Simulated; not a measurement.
## Electronic structure of Si8IF31 (cell with a defect) in real space

```yaml
crystal:
  lattice:
    - [-5.78843, -5.78843, 5.78843]
    - [5.78843, 5.78843, 5.78843]
    - [-5.78843, 5.78843, -5.78843]
  atoms:
    - { symbol: Si, position: [0.50000, 0.00000, 0.56053] }
    - { symbol: Si, position: [0.98999, 0.00000, 0.48876] }
    - { symbol: Si, position: [0.50000, 0.00000, 0.98622] }
    - { symbol: Si, position: [0.98530, 0.00000, 0.98183] }
    - { symbol: Si, position: [0.50000, 0.48999, 0.48876] }
    - { symbol: Si, position: [0.01470, 0.51470, 0.49652] }
    - { symbol: Si, position: [0.50000, 0.48530, 0.98183] }
    - { symbol: Si, position: [0.01001, 0.51001, 0.99876] }
    - { symbol: I, position: [0.50000, 0.00000, 0.22248] }
    - { symbol: F, position: [0.99444, 0.00000, 0.14194] }
    - { symbol: F, position: [0.50000, 0.00000, 0.71684] }
    - { symbol: F, position: [0.99082, 0.00000, 0.64627] }
    - { symbol: F, position: [0.50000, 0.49444, 0.14194] }
    - { symbol: F, position: [0.00918, 0.50918, 0.15546] }
    - { symbol: F, position: [0.50000, 0.49082, 0.64627] }
    - { symbol: F, position: [0.00556, 0.50556, 0.64750] }
    - { symbol: F, position: [0.50000, 0.15796, 0.56282] }
    - { symbol: F, position: [0.98947, 0.15732, 0.48930] }
    - { symbol: F, position: [0.50000, 0.15855, 0.98714] }
    - { symbol: F, position: [0.98291, 0.15765, 0.98529] }
    - { symbol: F, position: [0.50000, 0.64671, 0.48729] }
    - { symbol: F, position: [0.01709, 0.67474, 0.50238] }
    - { symbol: F, position: [0.50000, 0.63885, 0.97185] }
    - { symbol: F, position: [0.01053, 0.66786, 0.99984] }
    - { symbol: F, position: [0.14671, 0.00000, 0.48729] }
    - { symbol: F, position: [0.65796, 0.00000, 0.56282] }
    - { symbol: F, position: [0.13885, 0.00000, 0.97185] }
    - { symbol: F, position: [0.65855, 0.00000, 0.98714] }
    - { symbol: F, position: [0.17474, 0.51709, 0.50238] }
    - { symbol: F, position: [0.65732, 0.48947, 0.48930] }
    - { symbol: F, position: [0.16786, 0.51053, 0.99984] }
    - { symbol: F, position: [0.65765, 0.48291, 0.98529] }
    - { symbol: F, position: [0.85329, 0.35329, 0.84058] }
    - { symbol: F, position: [0.34235, 0.32526, 0.82764] }
    - { symbol: F, position: [0.86115, 0.36115, 0.33301] }
    - { symbol: F, position: [0.34268, 0.33214, 0.33198] }
    - { symbol: F, position: [0.82526, 0.84235, 0.82764] }
    - { symbol: F, position: [0.34145, 0.84145, 0.82858] }
    - { symbol: F, position: [0.83214, 0.84268, 0.33198] }
    - { symbol: F, position: [0.34204, 0.84204, 0.40487] }
```

The calculation used DFT PBE, scalar-relativistic, plane waves, PAW.

In a PAW calculation such maps are meaningful between the atoms, not at the nuclei.

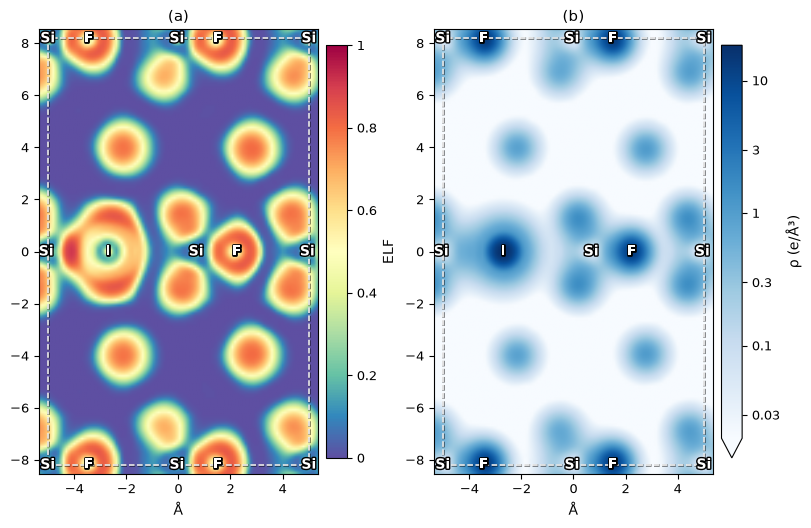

Figure 1. (a) ELF; (b) valence pseudo-density on the (110) plane of the calculation cell.

What do the fields say about this system?

The section cuts through Si, I and F sites. Atoms just off the plane (F, 0.7 Å away) can leave unmarked features too. Si–F (1.57 Å): ρ at the midpoint is about 1.3 e/Å³; the ELF peaks at about 0.80 between the atoms; a polar covalent bond. Si–I (2.37 Å): the density is about 0.75 e/Å³ at the midpoint; the ELF peaks at about 0.90 between the atoms; localised, covalent bonding. The density dies away to nearly zero in the voids. The ELF also peaks beside F and I, away from the bonds: lone-pair regions.

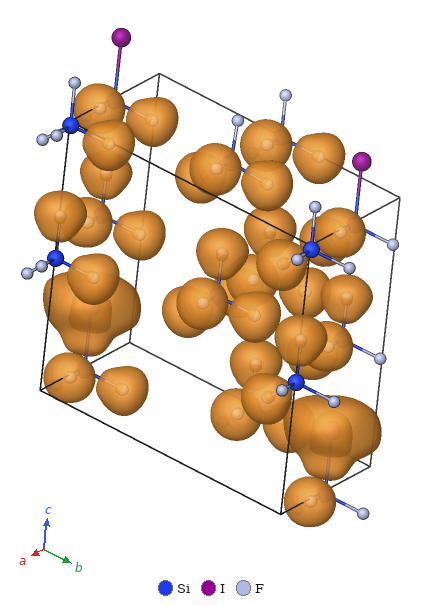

Figure 2. Isosurface of the ELF at 0.6 (orange), seen slightly off an axis. Core shells and regions of very low density are left out. Sticks mark near contacts.

What do the ELF domains correspond to?

At this value the surface marks out 31 regions on F in which the atom's valence shell and bonds are merged and one region on I in which the atom's valence shell and bonds are merged, counted in one cell of 40 atoms. Any copies at cell faces, edges or corners count once.

Metal or insulator at this level of theory?

It is gapped, with a Kohn–Sham gap of 5.0 eV at the computed k-points (the band edges may lie off the mesh, which would make the gap smaller).

The PBE relaxation behind this (40 atoms in its input) took 2.1 min on 4 threads of Intel Xeon Platinum 8488C (Sapphire Rapids), with a peak memory of 1.7 GiB. The command was `dft run input.yaml --threads 4 --pin off --max-ram 6144MiB --backend cpu --events-out ev --progress --plain --runs-dir out`. The host was shared, so the time is rough. The program was a development build.
